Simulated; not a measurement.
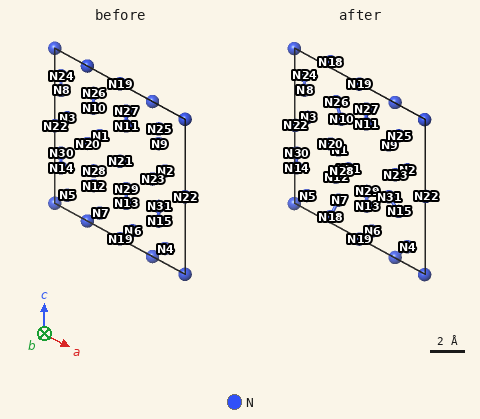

The structure of a defect cell of composition N (cell charge +1) before (left) and after (right) a relaxation, at one scale.

A ball-and-stick model of the cell of the calculation (origin shifted), seen along the b axis.

Case: N vacancy (site f), charge +1, atoms relaxed at the host's cell.

Theory: DFT PBE+D3(BJ), scalar-relativistic, plane waves, PAW.

Input
```yaml
crystal:
  lattice:
    - [0.0, -8.1886406043, 5.3249595272]
    - [0.0, 8.1886406043, 5.3249595272]
    - [-8.1886406043, 0.0, -5.3249595272]
  atoms:
    - { symbol: "N", position: [0.7975642504, 0.25, 0.0475642504] }
    - { symbol: "N", position: [0.2975642504, 0.75, 0.0475642504] }
    - { symbol: "N", position: [0.5475642504, 0.5, 0.0475642504] }
    - { symbol: "N", position: [0.2975642504, 0.25, 0.5475642504] }
    - { symbol: "N", position: [0.5475642504, 0.0, 0.5475642504] }
    - { symbol: "N", position: [0.0475642504, 0.5, 0.5475642504] }
    - { symbol: "N", position: [0.7975642504, 0.75, 0.5475642504] }
    - { symbol: "N", position: [0.5, 0.2024357496, 0.2024357496] }
    - { symbol: "N", position: [0.25, 0.4524357496, 0.2024357496] }
    - { symbol: "N", position: [0.75, 0.9524357496, 0.2024357496] }
    - { symbol: "N", position: [0.0, 0.7024357496, 0.2024357496] }
    - { symbol: "N", position: [0.75, 0.4524357496, 0.7024357496] }
    - { symbol: "N", position: [0.0, 0.2024357496, 0.7024357496] }
    - { symbol: "N", position: [0.5, 0.7024357496, 0.7024357496] }
    - { symbol: "N", position: [0.25, 0.9524357496, 0.7024357496] }
    - { symbol: "N", position: [0.4524357496, 0.0, 0.4524357496] }
    - { symbol: "N", position: [0.2024357496, 0.25, 0.4524357496] }
    - { symbol: "N", position: [0.7024357496, 0.75, 0.4524357496] }
    - { symbol: "N", position: [0.9524357496, 0.5, 0.4524357496] }
    - { symbol: "N", position: [0.7024357496, 0.25, 0.9524357496] }
    - { symbol: "N", position: [0.9524357496, 0.0, 0.9524357496], spin: 2.0 }
    - { symbol: "N", position: [0.4524357496, 0.5, 0.9524357496] }
    - { symbol: "N", position: [0.2024357496, 0.75, 0.9524357496] }
    - { symbol: "N", position: [0.5, 0.2975642504, 0.2975642504] }
    - { symbol: "N", position: [0.25, 0.5475642504, 0.2975642504] }
    - { symbol: "N", position: [0.75, 0.0475642504, 0.2975642504] }
    - { symbol: "N", position: [0.0, 0.7975642504, 0.2975642504] }
    - { symbol: "N", position: [0.75, 0.5475642504, 0.7975642504] }
    - { symbol: "N", position: [0.0, 0.2975642504, 0.7975642504] }
    - { symbol: "N", position: [0.5, 0.7975642504, 0.7975642504] }
    - { symbol: "N", position: [0.25, 0.0475642504, 0.7975642504] }
  host:
    lattice:
      - [4.0943203022, 0.0, 0.0]
      - [0.0, 4.0943203022, 0.0]
      - [0.0, 0.0, 5.3249595272]
    atoms:
      - { symbol: "N", position: [0.9048714992, 0.9048714992, 0.0] }
      - { symbol: "N", position: [0.5951285008, 0.4048714992, 0.5] }
      - { symbol: "N", position: [0.0951285008, 0.0951285008, 0.0] }
      - { symbol: "N", position: [0.4048714992, 0.5951285008, 0.5] }
total_charge: 1
basis:
  ecutwfc: 420
  xc_grid: 2
kpoints:
  mp_grid: { grid: [2, 2, 2], shift: [0.5, 0.5, 0.5] }
hamiltonian:
  xc: pbe
  dispersion: d3bj
scf:
  occupations: { method: gaussian, width: 0.01 }
output:
  forces: true
  stress: false
  eigenvalues: true
  populations: true
  charged_corrections:
    defect_position: [0.04756425, 0.0, 0.04756425]
    epsilon: [[1.6577, 0.0, 0.0], [0.0, 1.6577, 0.0], [0.0, 0.0, 1.5184]]
  write_density: true
  write_potential: true
  elf: true
  volumetric_format: npy
magnetization:
  spin_polarized: true
relax:
  adjacent_minimum: "off"
  f_tol: 0.025
  max_steps: 45
```

Run as
```bash
dft run input.yaml --threads 4 --pin off --max-ram 6144MiB --backend cpu --events-out ev --progress --plain --runs-dir out
```

Describe what moved and what it gained.

Answer. The run was cut off at its time limit before the relaxation converged, so the last structure is only a point on the way. The atom that moves furthest is N21 (1.05 Å along [−1 0 −1]). The cell doesn't change. The energy falls by 1.034 eV per cell of the calculation in 10 accepted moves (12 points after the start). Largest force component: 0.12 eV/Å at the start, 0.65 eV/Å at the end. The line search rejected the trial steps at points 1, 5 of the run, counted from 0. Cost: 8.6 min on 4 threads of Arm Neoverse V2 (shared host), peak memory 1.9 GiB.

Limits of the set-up: the cell is charged, on a uniform background, and energies carry no finite-size correction.
